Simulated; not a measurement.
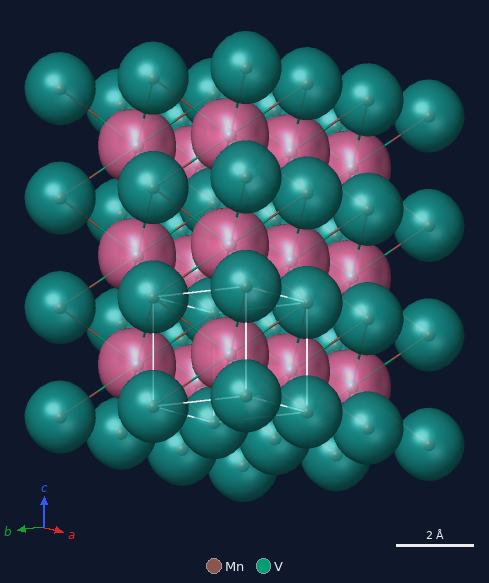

*MnV. Isosurfaces of the spin density at +0.1 (teal) and −0.1 e/Å³ (pink), seen at an oblique angle. Sticks mark near contacts.*

Space group Pm-3m; computed pressure about 8 GPa in this cell; spin-polarised.

All numbers below come from DFT r2SCAN, scalar-relativistic, plane waves, PAW.

In a PAW calculation such maps are meaningful between the atoms, not at the nuclei.

Q: Where is the spin, and how is it ordered?

A: The spin density sits on Mn: +2.1 μB; V: −1.6 μB in one cell of 2 atoms: ferrimagnetic (opposed moments on unlike sites) in this solution. The cell of the calculation (2 atoms) carries 0.1 μB of net spin moment.

A run of the r2SCAN single point behind this (2 atoms in its input) took 1.7 min of wall time on one thread of Arm Neoverse V1, with a peak memory of 0.88 GiB. The host was shared with other jobs. The program was a development build.
